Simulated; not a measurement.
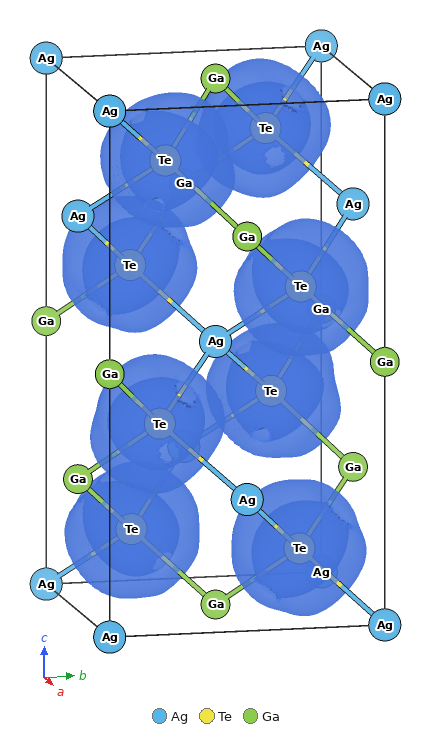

Figure. GaAgTe$_{2}$. Isosurface of the ELF at 0.55 (blue), seen slightly off an axis. Core shells are left out. Sticks mark near contacts.

Space group I-42d; computed pressure about 3 GPa in this cell.

The calculation used DFT, PAW plane waves, PBE.

Core electrons are frozen (PAW), and the valence fields are smoothed inside the atomic spheres.

```
Ag Te Ga
1.0
     6.31584    0.00000    0.00000
     0.00000    6.31584    0.00000
     0.00000    0.00000   11.99287
Ag Te Ga
4 8 4
Direct
  0.00000 0.00000 0.00000
  0.50000 0.50000 0.50000
  0.00000 0.50000 0.25000
  0.50000 0.00000 0.75000
  0.26000 0.25000 0.12500
  0.76000 0.75000 0.62500
  0.75000 0.24000 0.37500
  0.25000 0.74000 0.87500
  0.24000 0.25000 0.62500
  0.74000 0.75000 0.12500
  0.25000 0.76000 0.37500
  0.75000 0.26000 0.87500
  0.00000 0.00000 0.50000
  0.50000 0.50000 0.00000
  0.50000 0.00000 0.25000
  0.00000 0.50000 0.75000
```

### What do the ELF domains correspond to?

The surface consists of eight regions on Te in which the atom's valence shell and bonds are merged, counted in one cell of 16 atoms. Regions shared between cells count once. Along the contacts the grid gives the following. Ga–Te (2.65 Å): the ELF peaks at about 0.75 between the atoms. Ag–Te (2.73 Å): the ELF is about 0.40 at the midpoint and 0.20 at its lowest between the atoms.

### Which way does charge flow, and how much by Bader's partition?

Electrons move from Ga towards Te. Bader charges: Ag +0.06, Te −0.34 and Ga +0.63 e.

Cost: the run behind this (8 atoms in its input) took 2.2 min (wall time) on one thread (processor not recorded). The program was a development build.
